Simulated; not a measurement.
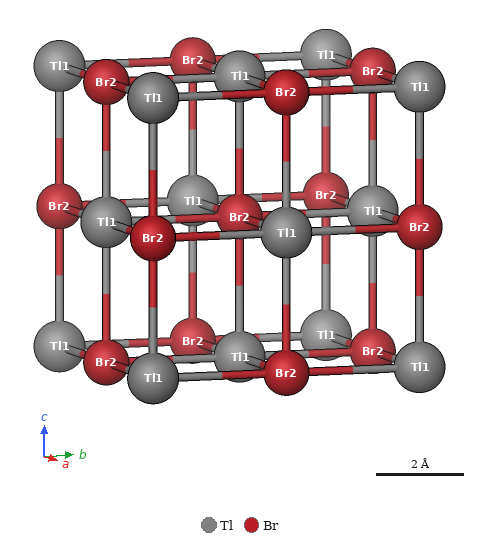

**Figure 1.** The structure as given in the input (ball-and-stick view of the cell 4 times as large as that of the calculation, set on its symmetry axes, seen slightly off an axis; atoms are numbered from 1 in the order of the input). An atom can appear more than once, as a periodic image. Near neighbours in the periodic cell (some may lie outside the picture): Tl has 6 Br at 3.25 Å; Br has 6 Tl at 3.25 Å.

## Run report: TlBr, phonon calculation (part 1 of 2)

TlBr (Fm-3m, 2 atoms in the cell), computed with DFT, PBEsol, plane waves, PAW.

The structure derives from a Materials Project entry. The run did not end well. Figures and captions count atoms from 1; the log counts them from 0 in places.

The program's output
```
Engine: dft, x86_64-unknown-linux-gnu
Pseudopotentials: kind: paw
Pseudopotential: Tl, paw, valence charge 13, recommended cutoff 420 eV (normal), Tl.paw
Pseudopotential: Br, paw, valence charge 7, recommended cutoff 420 eV (normal), Br.paw
Functional definition: PBEsol
  exchange = pbesol_x
  correlation = pbesol_c
Crystal: 4 atoms, lattice volume = 136.908 Å³
Basis set: ecut = 420 eV, 2713 PW (Γ), FFT grids on a1, a2, −a2+a3, exchange–correlation on 64×64×108 points (8 copies of the dense FFT grid, shifted against one another)
Bands: 24, of which v1, the nominal top of the filled ones, is band 20 counted from 1 (19 counted from 0)
Symmetry: 2 space group operations
k-points: 20 of 32 (time reversal used)
Non-local potential: Tl, projectors of the file, l = 0: 2, l = 1: 2, l = 2: 2, l = 3: 1
Non-local potential: Br, projectors of the file, l = 0: 2, l = 1: 2, l = 2: 2
PAW form: soft (Blöchl's): semilocal exchange-correlation on the pseudo side does not see the compensation charge
PAW frozen core: Tl, regenerated for the run's functional, and the local potential with it (the file was generated under x = pbe(κ = 0.804, μ = 0.2195149727645171), c = pbe(β = 0.06672455060314922))
PAW frozen core: Br, regenerated for the run's functional, and the local potential with it (the file was generated under x = pbe(κ = 0.804, μ = 0.2195149727645171), c = pbe(β = 0.06672455060314922))
PAW one-centre angular grid: Tl, 590 points (default); XC on 64 Gauss nodes
PAW one-centre angular grid: Br, 110 points (default); XC on 64 Gauss nodes
Initial density: handed on by an earlier stage of this run
Initial wavefunctions: those handed on with the density
Functional: x = pbesol(κ = 0.804, μ = 0.12345679012345678), c = pbesol(β = 0.046)
SCF iter   1: F=—  HF=-28067.380687 eV  |F-HF|=—  |Δ(HF+E_count)|=         —  Δρ=1.45e-7  dr2=5.10e-11  ethr=1.56e-12  ⟨swp⟩=3.0  Hψ=1594  notcnv=0
preconditioner: auto → Resta (q_TF=auto, 2.222 Å⁻¹)  ε∞=4.0  [insulator: Δε(μ)=1.707 eV  Ē_g=11.518 eV  n_scr=28 (ndim 8)  ℏωp=20.1 eV  f_vac=0.040  ε∞_Penn≈4.0]
SCF iter   2: F=-28067.380687 eV  HF=-28067.380687 eV  |F-HF|=7.28e-12  |Δ(HF+E_count)|=  7.28e-12  Δρ=5.91e-8  dr2=8.29e-12  ethr=1.00e-12  ⟨swp⟩=4.0  Hψ=1676  notcnv=0
SCF 1 converged in 2 iterations: F = -28067.380687 eV  dr2 = 8.29e-12
  greatest PAW one-centre occupation: 0.967 electrons in one spin orbital (limit 2), on the Tl atom at site 2 (counted from 0), in its partial waves of l = 2
Crystal: 2 atoms, lattice volume = 68.454 Å³
Basis set: ecut = 420 eV, 1363 PW (Γ), exchange–correlation on 64×64×64 points (8 copies of the dense FFT grid, shifted against one another)
Bands: 14, of which v1, the nominal top of the filled ones, is band 10 counted from 1 (9 counted from 0)
Symmetry: 1 space group operations
k-points: 36 of 64 (time reversal used)
Initial density: read from a saved state, or passed on in memory by an earlier SCF of this step, an earlier step, the calling program or the single point that the run made first
Initial wavefunctions: pseudopotential atomic-orbital guess
iter 1 solved again at ethr=1.95e-7 eV; its pass at ethr=3.10e-3 eV (dr2=3.90e-5 eV) is discarded
SCF iter   1: F=—  HF=-14033.690341 eV  |F-HF|=—  |Δ(HF+E_count)|=         —  Δρ=4.75e-7  dr2=5.89e-11  ethr=1.95e-7  ⟨swp⟩=3.9  Hψ=4040  notcnv=0  defer=57
eigensolver tolerance schedule: the retry pair's looser diagonalisation over-reported the residual by 661636.44 of it (diagonalisation noise at an unbounded share of the residual, at the tolerance the schedule requests for it); recorded, not acted on — ethr = c·dr2/N_el stays at c = 1.0e-1
preconditioner: auto → none  [insulator: Δε(μ)=1.707 eV  Ē_g=12.791 eV  n_scr=14 (ndim 8)  ℏωp=20.1 eV  f_vac=0.040  ε∞_Penn≈3.5]
SCF iter   2: F=—  HF=-14033.690343 eV  |F-HF|=—  |Δ(HF+E_count)|=   1.91e-6  Δρ=2.24e-7  dr2=1.47e-11  ethr=1.00e-12  ⟨swp⟩=8.3  Hψ=2924  notcnv=0
SCF iter   3: F=-14033.690343 eV  HF=-14033.690343 eV  |F-HF|=1.82e-12  |Δ(HF+E_count)|=  1.82e-12  Δρ=1.44e-7  dr2=4.81e-12  ethr=1.00e-12  ⟨swp⟩=1.0  Hψ=1152  notcnv=0
SCF 2 converged in 3 iterations: F = -14033.690343 eV  dr2 = 4.81e-12
  greatest PAW one-centre occupation: 0.967 electrons in one spin orbital (limit 2), on the Tl atom at site 0 (counted from 0), in its partial waves of l = 2
NSCF: frozen V_eff on 2 k-points
DFPT response loops at Γ: preconditioner auto → none (the input reference at scf.mixing.eps_inf says where Resta's filter doesn't serve); β = 0.50; Broyden in place of MSR1
── the response to a field inside a basis, on 8×8×8 k-points: an SCF that follows is theirs, and a resumed run solves both again ──
Bands: 11, of which v1, the nominal top of the filled ones, is band 10 counted from 1 (9 counted from 0)
k-points: 256 of 512 (time reversal used)
Initial wavefunctions: pseudopotential atomic-orbital guess (no wavefunctions were taken with the density)
Eigensolver: Dense (256 Hₖ)
SCF iter   1: F=—  HF=-14033.695164 eV  |F-HF|=—  |Δ(HF+E_count)|=         —  Δρ=1.30e-4  dr2=1.72e-5  ethr=1.00e-1
preconditioner: auto → none  [insulator: Δε(μ)=1.960 eV  Ē_g=10.901 eV  n_scr=14 (ndim 8)  ℏωp=20.1 eV  f_vac=0.040  ε∞_Penn≈4.4]
SCF iter   2: F=—  HF=-14033.695162 eV  |F-HF|=—  |Δ(HF+E_count)|=   1.93e-6  Δρ=5.45e-5  dr2=1.11e-6  ethr=8.58e-8
SCF iter   3: F=—  HF=-14033.695162 eV  |F-HF|=—  |Δ(HF+E_count)|=   6.28e-7  Δρ=2.82e-5  dr2=3.26e-7  ethr=5.53e-9
SCF iter   4: F=-14033.695163 eV  HF=-14033.695163 eV  |F-HF|=3.38e-8  |Δ(HF+E_count)|=   2.59e-7  Δρ=5.97e-6  dr2=3.49e-8  ethr=1.63e-9
SCF 1 converged in 4 iterations: F = -14033.695163 eV  dr2 = 3.49e-8
DFPT response loops at Γ: mixed as the last ones told, above
iter 1 solved again at ethr=2.60e-7 eV; its pass at ethr=3.10e-3 eV (dr2=1.04e-4 eV) is discarded
SCF iter   1: F=—  HF=-28067.380674 eV  |F-HF|=—  |Δ(HF+E_count)|=         —  Δρ=5.32e-5  dr2=5.50e-6  ethr=2.60e-7  ⟨swp⟩=3.0  Hψ=2318  notcnv=0  defer=37
SCF iter   2: F=—  HF=-28067.380683 eV  |F-HF|=—  |Δ(HF+E_count)|=   8.20e-6  Δρ=2.07e-5  dr2=5.68e-7  ethr=1.37e-8  ⟨swp⟩=2.2  Hψ=837  notcnv=0  defer=26
SCF iter   3: F=—  HF=-28067.380683 eV  |F-HF|=—  |Δ(HF+E_count)|=   1.16e-7  Δρ=5.07e-6  dr2=2.13e-8  ethr=1.42e-9  ⟨swp⟩=2.0  Hψ=823  notcnv=0  defer=7
SCF iter   4: F=—  HF=-28067.380683 eV  |F-HF|=—  |Δ(HF+E_count)|=   4.38e-9  Δρ=7.57e-7  dr2=2.04e-9  ethr=5.31e-11  ⟨swp⟩=2.5  Hψ=862  notcnv=0  defer=7
SCF iter   5: F=—  HF=-28067.380683 eV  |F-HF|=—  |Δ(HF+E_count)|=  9.02e-10  Δρ=3.16e-7  dr2=2.06e-10  ethr=5.09e-12  ⟨swp⟩=2.0  Hψ=649  notcnv=0  defer=7
SCF iter   6: F=—  HF=-28067.380683 eV  |F-HF|=—  |Δ(HF+E_count)|=  2.76e-10  Δρ=6.29e-8  dr2=8.22e-12  ethr=1.00e-12  ⟨swp⟩=2.0  Hψ=698  notcnv=0  defer=7
SCF iter   7: F=-28067.380683 eV  HF=-28067.380683 eV  |F-HF|=3.64e-12  |Δ(HF+E_count)|=  1.46e-11  Δρ=1.97e-8  dr2=1.09e-12  ethr=1.00e-12  ⟨swp⟩=5.7  Hψ=2206  notcnv=0
SCF 2 converged in 7 iterations: F = -28067.380683 eV  dr2 = 1.09e-12
iter 1 solved again at ethr=4.67e-12 eV; its pass at ethr=3.10e-3 eV (dr2=1.87e-9 eV) is discarded
SCF iter   1: F=—  HF=-28067.380672 eV  |F-HF|=—  |Δ(HF+E_count)|=         —  Δρ=4.26e-7  dr2=1.21e-10  ethr=4.67e-12  ⟨swp⟩=3.0  Hψ=2387  notcnv=0  defer=26
SCF iter   2: F=—  HF=-28067.380683 eV  |F-HF|=—  |Δ(HF+E_count)|=   1.03e-5  Δρ=2.22e-7  dr2=2.87e-11  ethr=1.00e-12  ⟨swp⟩=2.1  Hψ=882  notcnv=0  defer=26
SCF iter   3: F=-28067.380683 eV  HF=-28067.380683 eV  |F-HF|=0.00e0  |Δ(HF+E_count)|=  3.64e-12  Δρ=8.86e-8  dr2=4.99e-12  ethr=1.00e-12  ⟨swp⟩=5.0  Hψ=2398  notcnv=0
SCF 3 converged in 3 iterations: F = -28067.380683 eV  dr2 = 4.99e-12
iter 1 solved again at ethr=2.60e-7 eV; its pass at ethr=3.10e-3 eV (dr2=1.04e-4 eV) is discarded
SCF iter   1: F=—  HF=-28067.380671 eV  |F-HF|=—  |Δ(HF+E_count)|=         —  Δρ=5.32e-5  dr2=5.50e-6  ethr=2.60e-7  ⟨swp⟩=3.0  Hψ=2314  notcnv=0  defer=37
SCF iter   2: F=—  HF=-28067.380686 eV  |F-HF|=—  |Δ(HF+E_count)|=   1.46e-5  Δρ=2.07e-5  dr2=5.68e-7  ethr=1.38e-8  ⟨swp⟩=2.4  Hψ=832  notcnv=0  defer=27
SCF iter   3: F=—  HF=-28067.380683 eV  |F-HF|=—  |Δ(HF+E_count)|=   3.06e-6  Δρ=5.07e-6  dr2=2.12e-8  ethr=1.42e-9  ⟨swp⟩=2.0  Hψ=830  notcnv=0  defer=5
SCF iter   4: F=—  HF=-28067.380683 eV  |F-HF|=—  |Δ(HF+E_count)|=   4.33e-9  Δρ=7.64e-7  dr2=2.06e-9  ethr=5.31e-11  ⟨swp⟩=2.5  Hψ=847  notcnv=0  defer=5
SCF iter   5: F=—  HF=-28067.380683 eV  |F-HF|=—  |Δ(HF+E_count)|=  9.09e-10  Δρ=3.17e-7  dr2=2.07e-10  ethr=5.14e-12  ⟨swp⟩=2.0  Hψ=637  notcnv=0  defer=5
SCF iter   6: F=—  HF=-28067.380683 eV  |F-HF|=—  |Δ(HF+E_count)|=  2.98e-10  Δρ=6.51e-8  dr2=8.84e-12  ethr=1.00e-12  ⟨swp⟩=2.0  Hψ=705  notcnv=0  defer=5
SCF iter   7: F=-28067.380683 eV  HF=-28067.380683 eV  |F-HF|=1.46e-11  |Δ(HF+E_count)|=  1.46e-11  Δρ=2.05e-8  dr2=1.17e-12  ethr=1.00e-12  ⟨swp⟩=5.8  Hψ=2243  notcnv=0
SCF 4 converged in 7 iterations: F = -28067.380683 eV  dr2 = 1.17e-12
iter 1 solved again at ethr=4.65e-12 eV; its pass at ethr=3.10e-3 eV (dr2=1.86e-9 eV) is discarded
SCF iter   1: F=—  HF=-28067.380672 eV  |F-HF|=—  |Δ(HF+E_count)|=         —  Δρ=4.27e-7  dr2=1.22e-10  ethr=4.65e-12  ⟨swp⟩=3.0  Hψ=2414  notcnv=0  defer=25
SCF iter   2: F=—  HF=-28067.380683 eV  |F-HF|=—  |Δ(HF+E_count)|=   1.03e-5  Δρ=2.21e-7  dr2=2.87e-11  ethr=1.00e-12  ⟨swp⟩=2.0  Hψ=880  notcnv=0  defer=25
SCF iter   3: F=-28067.380683 eV  HF=-28067.380683 eV  |F-HF|=1.46e-11  |Δ(HF+E_count)|=  7.28e-12  Δρ=8.82e-8  dr2=5.02e-12  ethr=1.00e-12  ⟨swp⟩=5.0  Hψ=2399  notcnv=0
SCF 5 converged in 3 iterations: F = -28067.380683 eV  dr2 = 5.02e-12
iter 1 solved again at ethr=2.60e-7 eV; its pass at ethr=3.10e-3 eV (dr2=1.04e-4 eV) is discarded
SCF iter   1: F=—  HF=-28067.380672 eV  |F-HF|=—  |Δ(HF+E_count)|=         —  Δρ=5.31e-5  dr2=5.48e-6  ethr=2.60e-7  ⟨swp⟩=3.0  Hψ=2315  notcnv=0  defer=38
SCF iter   2: F=—  HF=-28067.380681 eV  |F-HF|=—  |Δ(HF+E_count)|=   8.83e-6  Δρ=2.07e-5  dr2=5.71e-7  ethr=1.37e-8  ⟨swp⟩=2.5  Hψ=842  notcnv=0  defer=27
SCF iter   3: F=—  HF=-28067.380683 eV  |F-HF|=—  |Δ(HF+E_count)|=   1.29e-6  Δρ=5.05e-6  dr2=2.10e-8  ethr=1.43e-9  ⟨swp⟩=2.0  Hψ=839  notcnv=0  defer=5
SCF iter   4: F=—  HF=-28067.380683 eV  |F-HF|=—  |Δ(HF+E_count)|=   4.42e-9  Δρ=7.63e-7  dr2=2.07e-9  ethr=5.25e-11  ⟨swp⟩=2.6  Hψ=876  notcnv=0  defer=5
SCF iter   5: F=—  HF=-28067.380683 eV  |F-HF|=—  |Δ(HF+E_count)|=  8.95e-10  Δρ=3.18e-7  dr2=2.09e-10  ethr=5.17e-12  ⟨swp⟩=2.0  Hψ=646  notcnv=0  defer=5
SCF iter   6: F=—  HF=-28067.380683 eV  |F-HF|=—  |Δ(HF+E_count)|=  2.98e-10  Δρ=6.43e-8  dr2=8.71e-12  ethr=1.00e-12  ⟨swp⟩=2.0  Hψ=695  notcnv=0  defer=5
SCF iter   7: F=-28067.380683 eV  HF=-28067.380683 eV  |F-HF|=3.64e-12  |Δ(HF+E_count)|=  3.64e-12  Δρ=2.01e-8  dr2=1.13e-12  ethr=1.00e-12  ⟨swp⟩=5.8  Hψ=2237  notcnv=0
SCF 6 converged in 7 iterations: F = -28067.380683 eV  dr2 = 1.13e-12
iter 1 solved again at ethr=4.67e-12 eV; its pass at ethr=3.10e-3 eV (dr2=1.87e-9 eV) is discarded
SCF iter   1: F=—  HF=-28067.380672 eV  |F-HF|=—  |Δ(HF+E_count)|=         —  Δρ=4.27e-7  dr2=1.22e-10  ethr=4.67e-12  ⟨swp⟩=3.0  Hψ=2391  notcnv=0  defer=25
SCF iter   2: F=—  HF=-28067.380683 eV  |F-HF|=—  |Δ(HF+E_count)|=   1.03e-5  Δρ=2.22e-7  dr2=2.91e-11  ethr=1.00e-12  ⟨swp⟩=2.0  Hψ=881  notcnv=0  defer=25
SCF iter   3: F=-28067.380683 eV  HF=-28067.380683 eV  |F-HF|=3.64e-12  |Δ(HF+E_count)|=  1.09e-11  Δρ=8.84e-8  dr2=5.11e-12  ethr=1.00e-12  ⟨swp⟩=5.0  Hψ=2401  notcnv=0
SCF 7 converged in 3 iterations: F = -28067.380683 eV  dr2 = 5.11e-12
iter 1 solved again at ethr=1.81e-8 eV; its pass at ethr=3.10e-3 eV (dr2=7.23e-6 eV) is discarded
SCF iter   1: F=—  HF=-28067.380666 eV  |F-HF|=—  |Δ(HF+E_count)|=         —  Δρ=3.07e-5  dr2=1.45e-6  ethr=1.81e-8  ⟨swp⟩=3.0  Hψ=2589  notcnv=0  defer=30
SCF iter   2: F=—  HF=-28067.380682 eV  |F-HF|=—  |Δ(HF+E_count)|=   1.55e-5  Δρ=1.51e-5  dr2=2.93e-7  ethr=3.64e-9  ⟨swp⟩=2.5  Hψ=646  notcnv=0  defer=26
SCF iter   3: F=—  HF=-28067.380682 eV  |F-HF|=—  |Δ(HF+E_count)|=   8.01e-9  Δρ=2.91e-6  dr2=1.42e-8  ethr=7.32e-10  ⟨swp⟩=2.7  Hψ=854  notcnv=0  defer=26
SCF iter   4: F=—  HF=-28067.380682 eV  |F-HF|=—  |Δ(HF+E_count)|=   4.99e-9  Δρ=7.56e-7  dr2=1.15e-9  ethr=3.56e-11  ⟨swp⟩=2.3  Hψ=844  notcnv=0  defer=26
SCF iter   5: F=—  HF=-28067.380682 eV  |F-HF|=—  |Δ(HF+E_count)|=  8.00e-11  Δρ=2.79e-7  dr2=1.60e-10  ethr=2.88e-12  ⟨swp⟩=2.0  Hψ=840  notcnv=0  defer=26
SCF iter   6: F=—  HF=-28067.380682 eV  |F-HF|=—  |Δ(HF+E_count)|=    0.00e0  Δρ=8.32e-8  dr2=1.36e-11  ethr=1.00e-12  ⟨swp⟩=2.0  Hψ=830  notcnv=0  defer=26
SCF iter   7: F=-28067.380682 eV  HF=-28067.380682 eV  |F-HF|=0.00e0  |Δ(HF+E_count)|=  1.09e-11  Δρ=1.58e-8  dr2=6.40e-13  ethr=1.00e-12  ⟨swp⟩=6.0  Hψ=2233  notcnv=0
SCF 8 converged in 7 iterations: F = -28067.380682 eV  dr2 = 6.40e-13
iter 1 solved again at ethr=1.36e-12 eV; its pass at ethr=3.10e-3 eV (dr2=5.43e-10 eV) is discarded
SCF iter   1: F=—  HF=-28067.380671 eV  |F-HF|=—  |Δ(HF+E_count)|=         —  Δρ=3.40e-7  dr2=1.34e-10  ethr=1.36e-12  ⟨swp⟩=3.1  Hψ=2565  notcnv=0  defer=26
[... 247 lines left out ...]
SCF iter   6: F=—  HF=-28067.380683 eV  |F-HF|=—  |Δ(HF+E_count)|=  2.91e-10  Δρ=6.40e-8  dr2=8.59e-12  ethr=1.00e-12  ⟨swp⟩=2.0  Hψ=674  notcnv=0  defer=3
SCF iter   7: F=-28067.380683 eV  HF=-28067.380683 eV  |F-HF|=0.00e0  |Δ(HF+E_count)|=  7.28e-12  Δρ=1.99e-8  dr2=1.08e-12  ethr=1.00e-12  ⟨swp⟩=5.8  Hψ=2247  notcnv=0
SCF 45 converged in 7 iterations: F = -28067.380683 eV  dr2 = 1.08e-12
iter 1 solved again at ethr=4.64e-12 eV; its pass at ethr=3.10e-3 eV (dr2=1.85e-9 eV) is discarded
SCF iter   1: F=—  HF=-28067.380672 eV  |F-HF|=—  |Δ(HF+E_count)|=         —  Δρ=4.25e-7  dr2=1.20e-10  ethr=4.64e-12  ⟨swp⟩=3.0  Hψ=2385  notcnv=0  defer=26
SCF iter   2: F=—  HF=-28067.380683 eV  |F-HF|=—  |Δ(HF+E_count)|=   1.03e-5  Δρ=2.23e-7  dr2=2.90e-11  ethr=1.00e-12  ⟨swp⟩=2.2  Hψ=885  notcnv=0  defer=26
SCF iter   3: F=-28067.380683 eV  HF=-28067.380683 eV  |F-HF|=3.64e-12  |Δ(HF+E_count)|=  3.64e-12  Δρ=8.85e-8  dr2=5.01e-12  ethr=1.00e-12  ⟨swp⟩=5.0  Hψ=2399  notcnv=0
SCF 46 converged in 3 iterations: F = -28067.380683 eV  dr2 = 5.01e-12
iter 1 solved again at ethr=1.80e-8 eV; its pass at ethr=3.10e-3 eV (dr2=7.20e-6 eV) is discarded
SCF iter   1: F=—  HF=-28067.380668 eV  |F-HF|=—  |Δ(HF+E_count)|=         —  Δρ=3.07e-5  dr2=1.46e-6  ethr=1.80e-8  ⟨swp⟩=3.0  Hψ=2588  notcnv=0  defer=30
SCF iter   2: F=—  HF=-28067.380682 eV  |F-HF|=—  |Δ(HF+E_count)|=   1.39e-5  Δρ=1.51e-5  dr2=2.94e-7  ethr=3.64e-9  ⟨swp⟩=2.4  Hψ=630  notcnv=0  defer=25
SCF iter   3: F=—  HF=-28067.380682 eV  |F-HF|=—  |Δ(HF+E_count)|=   7.40e-9  Δρ=2.93e-6  dr2=1.44e-8  ethr=7.34e-10  ⟨swp⟩=2.8  Hψ=866  notcnv=0  defer=25
SCF iter   4: F=—  HF=-28067.380682 eV  |F-HF|=—  |Δ(HF+E_count)|=   4.93e-9  Δρ=8.58e-7  dr2=1.49e-9  ethr=3.61e-11  ⟨swp⟩=2.1  Hψ=834  notcnv=0  defer=25
SCF iter   5: F=—  HF=-28067.380682 eV  |F-HF|=—  |Δ(HF+E_count)|=  6.55e-11  Δρ=2.55e-7  dr2=1.34e-10  ethr=3.73e-12  ⟨swp⟩=2.0  Hψ=840  notcnv=0  defer=25
SCF iter   6: F=—  HF=-28067.380682 eV  |F-HF|=—  |Δ(HF+E_count)|=  1.82e-11  Δρ=8.90e-8  dr2=1.57e-11  ethr=1.00e-12  ⟨swp⟩=1.8  Hψ=654  notcnv=0  defer=25
SCF iter   7: F=-28067.380682 eV  HF=-28067.380682 eV  |F-HF|=3.64e-12  |Δ(HF+E_count)|=  1.82e-11  Δρ=1.66e-8  dr2=7.11e-13  ethr=1.00e-12  ⟨swp⟩=6.0  Hψ=2250  notcnv=0
SCF 47 converged in 7 iterations: F = -28067.380682 eV  dr2 = 7.11e-13
iter 1 solved again at ethr=1.36e-12 eV; its pass at ethr=3.10e-3 eV (dr2=5.45e-10 eV) is discarded
SCF iter   1: F=—  HF=-28067.380671 eV  |F-HF|=—  |Δ(HF+E_count)|=         —  Δρ=3.39e-7  dr2=1.34e-10  ethr=1.36e-12  ⟨swp⟩=3.0  Hψ=2558  notcnv=0  defer=27
SCF iter   2: F=—  HF=-28067.380682 eV  |F-HF|=—  |Δ(HF+E_count)|=   1.03e-5  Δρ=1.44e-7  dr2=2.14e-11  ethr=1.00e-12  ⟨swp⟩=2.0  Hψ=880  notcnv=0  defer=27
SCF iter   3: F=-28067.380682 eV  HF=-28067.380682 eV  |F-HF|=3.64e-12  |Δ(HF+E_count)|=  3.64e-12  Δρ=6.88e-8  dr2=4.81e-12  ethr=1.00e-12  ⟨swp⟩=6.0  Hψ=2321  notcnv=0
SCF 48 converged in 3 iterations: F = -28067.380682 eV  dr2 = 4.81e-12
iter 1 solved again at ethr=1.76e-8 eV; its pass at ethr=3.10e-3 eV (dr2=7.06e-6 eV) is discarded
```

The run behind this was stopped at its time limit after 2 min of wall time on one thread of AMD EPYC 9R45 (Zen 5), with a peak memory of 1 GiB. The command was `dft run input.yaml --threads 1 --pin off --max-ram 3072MiB --backend cpu --events-out ev --progress --plain --runs-dir out`. The host was shared, and the program was a development build.
